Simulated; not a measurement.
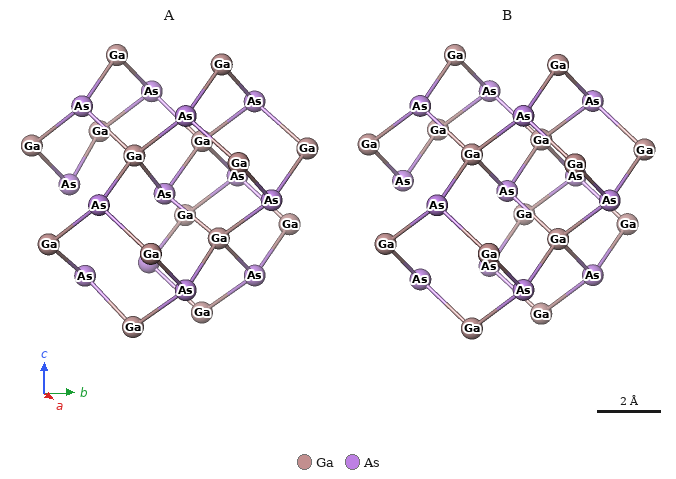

Two geometries of a defect cell of composition Ga15As16, drawn at one scale. One is the start of a relaxation, the other its converged end. A ball-and-stick model of the atoms within 5.0 Å of the atom that moves most (axes of the larger cell on standard axes (2 times the calculation's cell) (origin shifted)), seen slightly off an axis.

These are results of DFT PBEsol, scalar-relativistic, plane waves, PAW, not measurements. Settings: plane-wave cutoff 420 eV; k-point mesh 2 × 2 × 2; occupations gaussian; smearing width 0.02 eV; mesh shifted by (0.5, 0.5, 0.5); collinear spin; atoms relaxed in a fixed cell; force threshold 0.03 eV/Å; at most 40 steps.

> Which one is relaxed?

Structure A is the relaxed one. The atom that moves furthest is an As atom (0.20 Å roughly along [−1 −1 −1]). By element the largest moves are As 0.20 Å, Ga 0.07 Å. The lattice vectors keep their values. Near-neighbour distances that change, for instance: As–Ga 2.423 → 2.461 Å, As–Ga 2.450 → 2.481 Å, As–Ga 2.486 → 2.463 Å, As–Ga 2.450 → 2.458 Å. Among the angles between lasting bonds that change: As–Ga–As 109.1° → 114.2°, Ga–As–Ga 110.3° → 105.5°, Ga–As–Ga 108.9° → 105.3°. After 2 geometry steps the energy has fallen by 0.175 eV per cell of the calculation. Largest force component: 0.4 eV/Å at the start, 0.023 eV/Å at the end. Cost: 2.6 min on 8 threads of Arm Neoverse V2 (shared host), peak memory 6.3 GiB.
